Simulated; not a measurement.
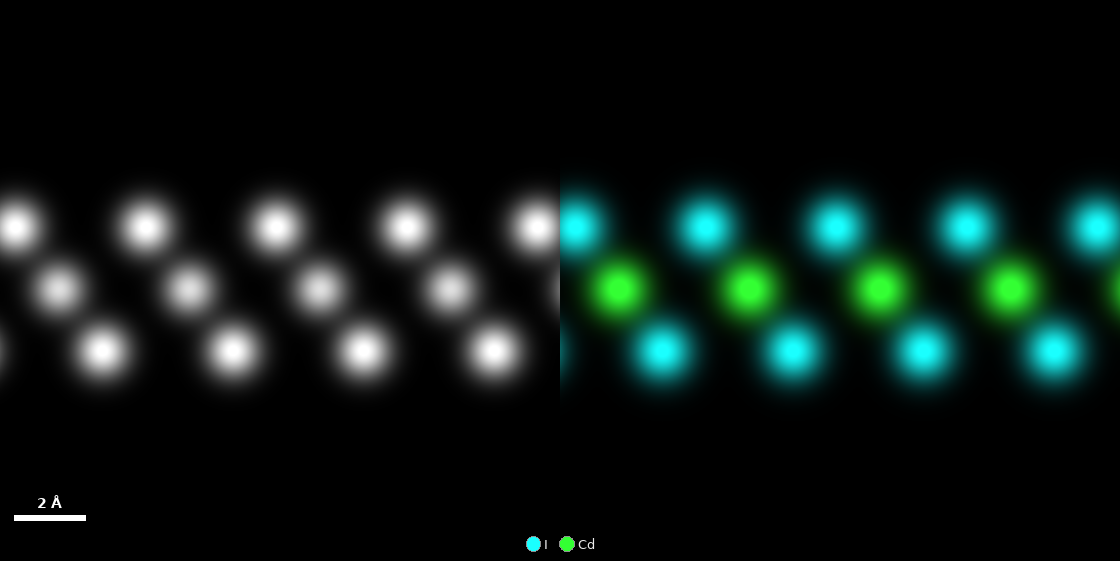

Cross-section of a slab of composition CdI2, seen along a direction in its plane, the normal pointing up. The image is simulated as a sum over atoms of Z^1.7, blurred by a 1.20 Å probe (no channelling). Structure: the geometry relaxed with DFT PBE+D3(BJ), scalar-relativistic, plane waves, PAW. The right panel is a simulated map of the elements in the same area (atoms counted along the beam, one colour per element).

### How many atomic planes does the slab have, and what do they hold from top to bottom?

3 planes (atoms within 0.35 Å in height count as one plane):

```json
{"plane": "1", "content": "I", "depth below the top plane (Å)": "0.0"}
{"plane": "2", "content": "Cd", "depth below the top plane (Å)": "1.7"}
{"plane": "3", "content": "I", "depth below the top plane (Å)": "3.5"}
```

### How thick is it, and how does it end on either side?

The outermost planes are 3.5 Å apart. The upper face ends in I and the lower in I, so the sequence of planes is the same from both sides.

Cost: the PBE+D3(BJ) cell relaxation behind this (3 atoms in its input) took 40 s of wall time on one thread (processor not recorded). Command: `dft run input.yaml --threads 1 --pin off --max-ram 3072MiB --backend cpu --events-out ev --progress --plain --runs-dir out`. The program was a development build.
